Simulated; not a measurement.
## Run report: Pt$_{12}$S, geometry relaxation (part 3 of 3)

The same run, continued: Pt$_{12}$S (slab, 13 atoms in the cell); DFT PBE+D3(BJ), scalar-relativistic, plane waves, PAW, no spin polarisation; cutoff 420 eV, 6×6×1 k-mesh, Gaussian smearing of 0.1 eV. The structure derives from an entry of the Crystallography Open Database. The input holds or restrains some coordinates.

Geometry of the input (Å; fractional positions):
```
4.8115  0.0000  0.0000
-2.4058  4.1669  0.0000
0.0000  0.0000  25.8045
Pt 0.0000  0.3333  0.3294
Pt 0.3333  0.0000  0.3294
Pt 0.6667  0.6667  0.3294
Pt 0.3333  0.3333  0.4173
Pt 0.6667  0.0000  0.4173
Pt 0.0000  0.6667  0.4173
Pt 0.6667  0.3333  0.5049
Pt 0.0000  0.0000  0.5049
Pt 0.3333  0.6667  0.5049
Pt 0.0000  0.3333  0.5941
Pt 0.3333  0.0000  0.5941
Pt 0.6667  0.6667  0.5941
S  0.3333  0.0000  0.6878
```

Output, continued:
```
  k-point 1: bands = ["-94.1181", "-93.6445", "-93.6217", "-93.6213", "-93.6025", "-93.5826", "-93.5822", "-93.1347", "-93.1142", "-93.1119", "-93.0032", "-92.9889", "-48.5802", "-48.2331", "-48.2293", "-48.0206", "-48.0050", "-47.9865", "-47.9828", "-47.9688", "-47.9085", "-47.8977", "-47.8566", "-47.8437", "-47.8085", "-47.8002", "-47.7783", "-47.7734", "-47.7720", "-47.7223", "-47.7092", "-47.6779", "-47.6557", "-47.5668", "-47.5531", "-47.4594", "-47.4521", "-47.4009", "-47.3906", "-47.3094", "-47.2865", "-47.2422", "-47.2277", "-47.1405", "-47.1102", "-47.1012", "-47.0582", "-47.0343", "-7.5102", "-4.4181", "-3.0901", "-2.0509", "-1.9180", "-1.1259", "-1.0704", "-0.9443", "-0.8721", "-0.6000", "-0.5351", "-0.3641", "-0.3267", "-0.1222", "-0.0529", "0.1170", "0.1224", "0.2177", "0.2522", "0.5732", "0.6789", "0.8234", "0.8765", "0.9554", "0.9860", "1.0662", "1.1214", "1.2413", "1.3825", "1.4404", "1.4707", "1.5009", "1.5430", "1.6771", "1.7227", "1.8257", "1.8767", "1.9287", "2.0179", "2.0477", "2.0902", "2.2642", "2.5321", "2.6166", "2.7084", "2.9647", "3.0553", "3.1029", "3.1947", "3.2898", "3.4234", "3.5677", "3.6729", "3.7325", "3.8384", "4.0175", "4.2614", "4.3548", "4.4161", "4.5600", "4.6201", "4.6998", "4.7541", "4.8388", "4.9083", "5.0377", "5.2196", "6.3556", "7.6777", "7.8292", "8.6931", "8.8035", "9.0281", "9.7365", "9.9104", "10.1390", "10.5266", "10.6366", "10.9742", "11.2001", "11.2326", "11.3392", "11.4748", "11.8155", "12.0412", "12.4660"]
  k-point 2: bands = ["-94.1180", "-93.6391", "-93.6258", "-93.6227", "-93.5977", "-93.5861", "-93.5834", "-93.1297", "-93.1173", "-93.1138", "-93.0008", "-92.9914", "-48.5799", "-48.2369", "-48.2242", "-48.0565", "-48.0167", "-47.9928", "-47.9669", "-47.9587", "-47.8770", "-47.8473", "-47.8314", "-47.8309", "-47.8099", "-47.7867", "-47.7780", "-47.7721", "-47.7535", "-47.7511", "-47.7363", "-47.7255", "-47.6793", "-47.5985", "-47.5387", "-47.4008", "-47.3960", "-47.3904", "-47.3870", "-47.3682", "-47.3103", "-47.2701", "-47.2290", "-47.1339", "-47.1132", "-47.1047", "-47.0540", "-47.0385", "-7.4685", "-3.5467", "-2.2961", "-1.7234", "-1.5985", "-1.3607", "-1.3075", "-1.2033", "-1.1354", "-1.0745", "-0.8612", "-0.7432", "-0.6918", "-0.4001", "-0.2599", "-0.1509", "0.0461", "0.1259", "0.3467", "0.3544", "0.4343", "0.5275", "0.5923", "0.7691", "0.9027", "1.0422", "1.0705", "1.1025", "1.2569", "1.3413", "1.4658", "1.5414", "1.5730", "1.6998", "1.8936", "1.9234", "1.9585", "2.0846", "2.1774", "2.3044", "2.5390", "2.6122", "2.6681", "2.7250", "2.7626", "2.9669", "3.0264", "3.2713", "3.3143", "3.4655", "3.5876", "3.7473", "3.7825", "3.8468", "3.9402", "4.3629", "4.4117", "4.5530", "4.6102", "4.6996", "4.7398", "4.7938", "4.8511", "5.0140", "5.0838", "5.0911", "5.8605", "5.9515", "6.3114", "7.1622", "7.2742", "7.7716", "8.1356", "8.5593", "8.6040", "8.9139", "9.5004", "10.8693", "11.0297", "11.1878", "11.4281", "11.6652", "12.1585", "12.3466", "12.8294", "12.9748"]
  k-point 6: bands = ["-94.1180", "-93.6295", "-93.6295", "-93.6285", "-93.5891", "-93.5891", "-93.5891", "-93.1227", "-93.1191", "-93.1191", "-92.9961", "-92.9961", "-48.5796", "-48.2286", "-48.2286", "-47.9914", "-47.9893", "-47.9893", "-47.9667", "-47.9560", "-47.9560", "-47.8653", "-47.8619", "-47.8619", "-47.7848", "-47.7848", "-47.7618", "-47.7600", "-47.7563", "-47.7563", "-47.7134", "-47.7134", "-47.7007", "-47.5336", "-47.5321", "-47.5321", "-47.4195", "-47.3444", "-47.3431", "-47.3431", "-47.3119", "-47.3119", "-47.2238", "-47.1282", "-47.1119", "-47.1119", "-47.0463", "-47.0463", "-7.4404", "-2.2386", "-2.2146", "-2.2146", "-1.6821", "-1.6469", "-1.6469", "-1.1766", "-1.1582", "-1.1582", "-0.9590", "-0.9218", "-0.9218", "-0.6931", "-0.6930", "-0.6930", "-0.1393", "-0.1393", "-0.0815", "0.5487", "0.5762", "0.5762", "0.9784", "1.0858", "1.0858", "1.2888", "1.3191", "1.3191", "1.5804", "1.5804", "1.7059", "1.7059", "1.7110", "1.7144", "2.3054", "2.3054", "2.4190", "2.6323", "2.6323", "2.6510", "2.7311", "2.8091", "2.8091", "2.9570", "3.4409", "3.4409", "3.5200", "3.6340", "3.6340", "3.8231", "3.8404", "3.8404", "3.9576", "3.9576", "3.9921", "4.0649", "4.0649", "4.2371", "4.2536", "4.2536", "4.3731", "4.4171", "4.4171", "4.4793", "4.7166", "4.7166", "4.7494", "4.9023", "4.9023", "4.9364", "6.0094", "6.0094", "6.9372", "8.1597", "8.1597", "9.3775", "10.9309", "10.9309", "11.7848", "12.3196", "12.3196", "12.9465", "12.9465", "13.0752", "13.3535", "13.6691"]
--- Relaxed structure (5 steps of the walk, 5 accepted, 0 SCFs on fresh bases) ---
  F+E_penalty+E_count = -151181.67541637 eV   max|allowed force component| = 8.027e-3 eV/Å
  atoms:
    - { symbol: Pt, position: [-5.551115123125783e-17, 0.3333333333333333, 0.32939932499999997] }
    - { symbol: Pt, position: [0.33333333333333337, 0.0, 0.32939932499999997] }
    - { symbol: Pt, position: [0.6666666666666667, 0.6666666666666666, 0.32939932499999997] }
    - { symbol: Pt, position: [0.33333333333333337, 0.33333333333333326, 0.41729786709999994] }
    - { symbol: Pt, position: [0.6666666666666669, 0.0, 0.41729786709999994] }
    - { symbol: Pt, position: [-5.551115123125783e-17, 0.6666666666666666, 0.41729786709999994] }
    - { symbol: Pt, position: [0.6684179148738292, 0.33508458154049564, 0.5049740015487608] }
    - { symbol: Pt, position: [-0.0017512482071623805, 0.0, 0.5049740015487608] }
    - { symbol: Pt, position: [0.33333333333333326, 0.6649154184595042, 0.5049740015487608] }
    - { symbol: Pt, position: [-5.551115123125783e-17, 0.3333333333333333, 0.5949627188275894] }
    - { symbol: Pt, position: [0.33333333333333337, 0.0, 0.5916239990874859] }
    - { symbol: Pt, position: [0.6666666666666667, 0.6666666666666666, 0.5949627188275894] }
    - { symbol: S, position: [0.33333333333333337, 0.0, 0.6755155295973394] }
```

Trajectory as extended XYZ (Å, eV, eV/Å), 5 frames, from step=1 to step=5:
```
13
Lattice="4.8115 0.0000 0.0000 -2.4058 4.1669 0.0000 0.0000 0.0000 25.8045" Properties=species:S:1:pos:R:3:forces:R:3 step=1 energy=-151181.24033
Pt   -0.8019    1.3890    8.5000    0.0000   0.0000  -0.2573
Pt    1.6038    0.0000    8.5000    0.0000   0.0000  -0.3135
Pt    1.6038    2.7779    8.5000    0.0000   0.0000  -0.2573
Pt    0.8019    1.3890   10.7682    0.0161  -0.0278   0.2891
Pt    3.2077    0.0000   10.7682   -0.0321   0.0000   0.2891
Pt   -1.6038    2.7779   10.7682    0.0161   0.0278   0.2891
Pt    2.4058    1.3890   13.0283   -0.0050  -0.0087   0.0746
Pt    0.0000    0.0000   13.0283    0.0101   0.0000   0.0746
Pt    0.0000    2.7779   13.0283   -0.0050   0.0087   0.0746
Pt   -0.8019    1.3890   15.3294    0.0000   0.0000   0.1085
Pt    1.6038    0.0000   15.3294    0.0000   0.0000   2.1775
Pt    1.6038    2.7779   15.3294    0.0000   0.0000   0.1085
S     1.6038    0.0000   17.7494    0.0000   0.0000  -2.6574
13
Lattice="4.8115 0.0000 0.0000 -2.4058 4.1669 0.0000 0.0000 0.0000 25.8045" Properties=species:S:1:pos:R:3:forces:R:3 step=2 energy=-151181.64786
Pt   -0.8019    1.3890    8.5000    0.0000   0.0000  -0.2672
Pt    1.6038    0.0000    8.5000    0.0000   0.0000  -0.3008
Pt    1.6038    2.7779    8.5000    0.0000   0.0000  -0.2672
Pt    0.8019    1.3890   10.7682    0.0121  -0.0209   0.3764
Pt    3.2077    0.0000   10.7682   -0.0241   0.0000   0.3764
Pt   -1.6038    2.7779   10.7682    0.0121   0.0209   0.3764
Pt    2.4050    1.3877   13.0446    0.0012   0.0022   0.0315
Pt    0.0015    0.0000   13.0446   -0.0025   0.0000   0.0315
Pt   -0.0007    2.7792   13.0446    0.0012  -0.0022   0.0315
Pt   -0.8019    1.3890   15.3542    0.0000   0.0000   0.0052
Pt    1.6038    0.0000   15.3706    0.0000   0.0000   0.1105
Pt    1.6038    2.7779   15.3542    0.0000   0.0000   0.0052
S     1.6038    0.0000   17.5581    0.0000   0.0000  -0.5102
13
Lattice="4.8115 0.0000 0.0000 -2.4058 4.1669 0.0000 0.0000 0.0000 25.8045" Properties=species:S:1:pos:R:3:forces:R:3 step=3 energy=-151181.66368
Pt   -0.8019    1.3890    8.5000    0.0000   0.0000  -0.2610
Pt    1.6038    0.0000    8.5000    0.0000   0.0000  -0.3068
Pt    1.6038    2.7779    8.5000    0.0000   0.0000  -0.2610
Pt    0.8019    1.3890   10.7682    0.0040  -0.0069   0.1784
Pt    3.2077    0.0000   10.7682   -0.0080   0.0000   0.1784
Pt   -1.6038    2.7779   10.7682    0.0040   0.0069   0.1784
Pt    2.4078    1.3924   13.0147    0.0386   0.0669  -0.0831
Pt   -0.0040    0.0000   13.0147   -0.0773   0.0000  -0.0831
Pt    0.0020    2.7745   13.0147    0.0386  -0.0669  -0.0831
Pt   -0.8019    1.3890   15.3084    0.0000   0.0000   0.1554
Pt    1.6038    0.0000   15.2260    0.0000   0.0000  -0.0372
Pt    1.6038    2.7779   15.3084    0.0000   0.0000   0.1554
S     1.6038    0.0000   17.3777    0.0000   0.0000   0.2700
13
Lattice="4.8115 0.0000 0.0000 -2.4058 4.1669 0.0000 0.0000 0.0000 25.8045" Properties=species:S:1:pos:R:3:forces:R:3 step=4 energy=-151181.67523
Pt   -0.8019    1.3890    8.5000    0.0000   0.0000  -0.2668
Pt    1.6038    0.0000    8.5000    0.0000   0.0000  -0.3006
Pt    1.6038    2.7779    8.5000    0.0000   0.0000  -0.2668
Pt    0.8019    1.3890   10.7682    0.0097  -0.0167   0.2589
Pt    3.2077    0.0000   10.7682   -0.0193   0.0000   0.2589
Pt   -1.6038    2.7779   10.7682    0.0097   0.0167   0.2589
Pt    2.4111    1.3982   13.0273   -0.0123  -0.0213   0.0263
Pt   -0.0107    0.0000   13.0273    0.0246   0.0000   0.0263
Pt    0.0053    2.7687   13.0273   -0.0123   0.0213   0.0263
Pt   -0.8019    1.3890   15.3523    0.0000   0.0000  -0.0084
Pt    1.6038    0.0000   15.2616    0.0000   0.0000   0.0262
Pt    1.6038    2.7779   15.3523    0.0000   0.0000  -0.0084
S     1.6038    0.0000   17.4281    0.0000   0.0000  -0.0306
13
Lattice="4.8115 0.0000 0.0000 -2.4058 4.1669 0.0000 0.0000 0.0000 25.8045" Properties=species:S:1:pos:R:3:forces:R:3 step=5 energy=-151181.67542
Pt   -0.8019    1.3890    8.5000    0.0000   0.0000  -0.2665
Pt    1.6038    0.0000    8.5000    0.0000   0.0000  -0.3026
Pt    1.6038    2.7779    8.5000    0.0000   0.0000  -0.2665
Pt    0.8019    1.3890   10.7682    0.0077  -0.0134   0.2837
Pt    3.2077    0.0000   10.7682   -0.0154   0.0000   0.2837
Pt   -1.6038    2.7779   10.7682    0.0077   0.0134   0.2837
Pt    2.4100    1.3963   13.0306    0.0020   0.0035  -0.0080
Pt   -0.0084    0.0000   13.0306   -0.0041   0.0000  -0.0080
Pt    0.0042    2.7706   13.0306    0.0020  -0.0035  -0.0080
Pt   -0.8019    1.3890   15.3527    0.0000   0.0000   0.0025
Pt    1.6038    0.0000   15.2666    0.0000   0.0000   0.0065
Pt    1.6038    2.7779   15.3527    0.0000   0.0000   0.0025
S     1.6038    0.0000   17.4314    0.0000   0.0000  -0.0028
```

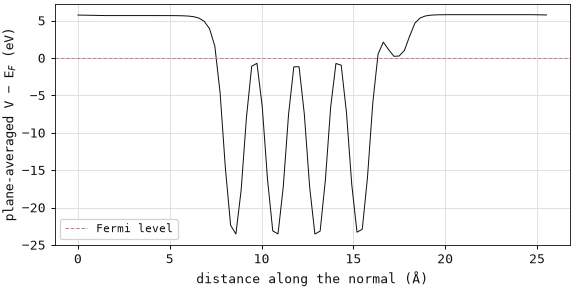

**Figure 1.** Plane average of the electrostatic potential energy of an electron across the cell, from the Fermi level. The vacuum level lies 5.80 eV above the Fermi level on the upper side and 5.68 eV on the lower.

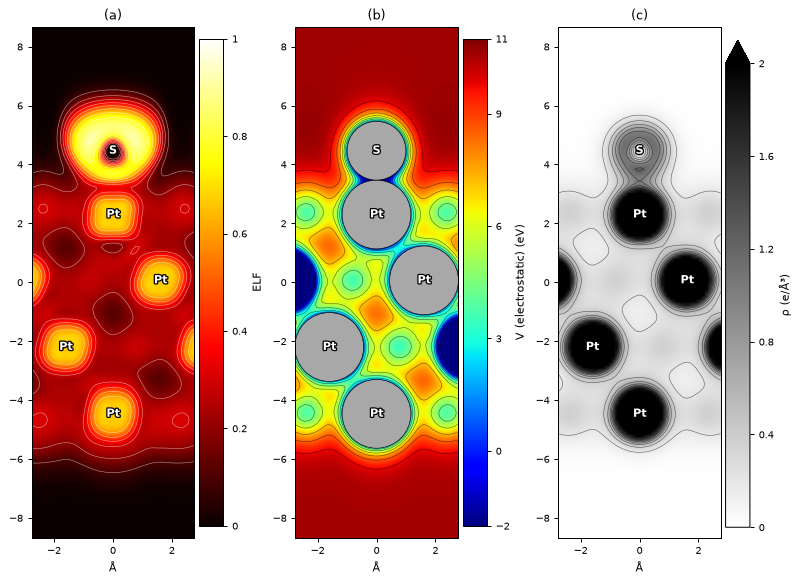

**Figure 2.** (a) electron localisation function; (b) electrostatic potential (local pseudopotential plus Hartree) felt by an electron; (c) valence pseudo-density on the (11̄0) plane of the calculation cell, a cut from vacuum to vacuum. Grey discs, where drawn, cover atomic cores. Pt–S (2.17 Å): the density is about 1 e/Å³ at the midpoint; the ELF is about 0.50 at the midpoint. The density dies away to nearly zero in the vacuum. The strong features right at Pt lie inside the PAW spheres (semicore, d or f shells) and say nothing about bonding. The fields are those of the smooth PAW valence density.

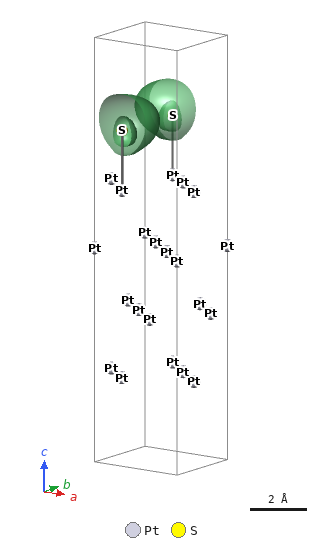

**Figure 3.** Isosurface of the electron localisation function at 0.7 (green), seen slightly off an axis. Core shells and regions of very low density are left out. Sticks mark near contacts. Along the contacts the grid gives the following. Pt–S (2.17 Å): the ELF is about 0.50 at the midpoint.

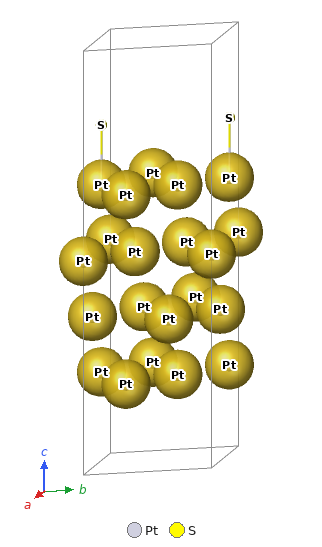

**Figure 4.** Isosurface of the valence charge density (pseudo) at 1.5 e/Å³ (yellow), seen slightly off an axis. Sticks mark near contacts. At this value the density breaks into separate islands; it holds about 65 % of the electrons treated as valence (semicore included). It is pinched off along the Pt–S (2.17 Å) contacts. On the grid the lowest density along these lines, outside the cores, is 1 e/Å³ (Pt–S, 2.17 Å).

The PBE+D3(BJ) relaxation behind this (13 atoms in its input) took 59 s (wall time) on 4 threads of Intel Xeon Platinum 8488C (Sapphire Rapids), with a peak memory of 1.7 GiB. Launch command: `dft run input.yaml --threads 4 --pin off --max-ram 10240MiB --backend cpu --events-out ev --progress --plain --runs-dir out`. The host was shared with other jobs. The program was a development build.
